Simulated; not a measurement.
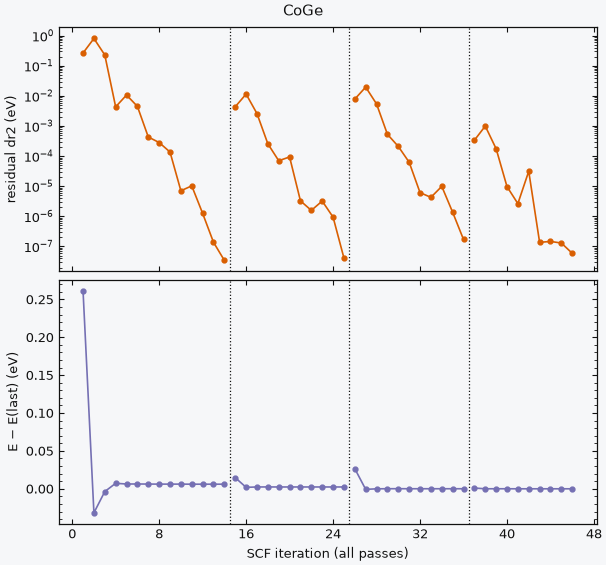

The plot shows the SCF iterations of a calculation: density residual dr2, Harris–Foulkes energy less its last value. Each stretch between dotted lines is the SCF of one geometry step of a relaxation. The starting density is a sum of atomic densities corrected by a trained network.

Program: an electronic-structure code.

```
crystal:
  lattice:
    - [5.7446802875, -1.8383576593, 0.0114986248]
    - [5.7446802875, 1.8383576593, 0.0114986248]
    - [-0.7848078074, 0.0, 4.7607519467]
  atoms:
    - { symbol: Co, position: [0.0, 0.0, 0.0] }
    - { symbol: Co, position: [0.0, 0.0, 0.5] }
    - { symbol: Co, position: [0.804594366, 0.804594366, 0.674706107] }
    - { symbol: Co, position: [0.195405634, 0.195405634, 0.325293893] }
    - { symbol: Ge, position: [0.8162092729, 0.8162092729, 0.1822842378] }
    - { symbol: Ge, position: [0.1837907271, 0.1837907271, 0.8177157622] }
    - { symbol: Ge, position: [0.568539296, 0.568539296, 0.279827545] }
    - { symbol: Ge, position: [0.431460704, 0.431460704, 0.720172455] }
basis:
  ecutwfc: 500
kpoints:
  mp_grid: { grid: [10, 10, 8] }
hamiltonian:
  xc: r2scan
scf:
  occupations: { method: gaussian, width: 0.1 }
output:
  forces: true
  stress: true
  eigenvalues: true
relax:
  adjacent_minimum: "off"
  f_tol: 0.01
  max_steps: 30
  cell: { stress_tol: 0.1, fix: [volume] }
```

Launched with:
```bash
dft run input.yaml --threads 2 --pin off --max-ram 5120MiB --backend cpu --events-out ev --progress --plain --runs-dir out
```

Q: How did this run end?

A: It was still iterating, at step 46, when the time limit ended it. There are 4 passes, of 14, 11, 11 and 10 iterations. In pass 4, the residual is still falling at the last step (down to 6 × 10⁻⁸).

Cost: the r2SCAN fixed-volume relaxation behind this (8 atoms in its input) was stopped at its time limit after 7.3 min of wall time on 2 threads of virtual AMD Turin (Zen 5), with a peak memory of 1.8 GiB. The host was shared with other jobs. The program was a development build.
